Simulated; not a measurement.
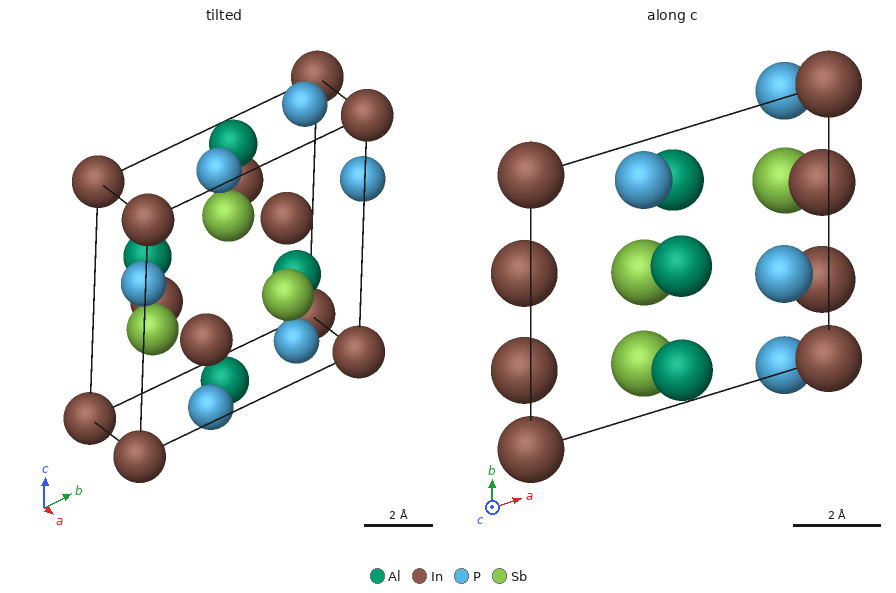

We look at a spheres-only model of the crystal slightly off an axis and along the c axis. Atoms at the boundary of the unit cell (the box) are drawn once for each face, edge or corner they touch.

AlInSbP, a = 7.32 Å, b = 7.35 Å, c = 7.35 Å, α = 60.05°, β = 80.42°, γ = 70.56°.

Electronic-structure method: DFT PBEsol, scalar-relativistic, plane waves, PAW. Parameters: cutoff 420 eV, k-points about 0.17 Å⁻¹ apart, Gaussian smearing of 0.01 eV, no spin polarisation.

Question: Metal or not?

Answer: A semiconductor at this level, with a gap of 0.63 eV.

Question: State the hydrostatic pressure.

Answer: The computed pressure is 0.0 GPa, close to zero.

Starting structure: a structure listed in the Materials Project, with elements exchanged, so it need not be a known form of the compound. Earlier steps of the study, as a rule a relaxation of our own, may have changed the cell and positions, so they can lie some per cent off the listed ones. The program was used for an electronic-structure calculation on it.

Timing: the run behind this (12 atoms in its input, 3 SCF iterations) needed 4 min of wall time on 2 threads of Intel Xeon Platinum 8488C (Sapphire Rapids), with a peak memory of 1.8 GiB. The host was shared, so the time is rough. The program was a development build.
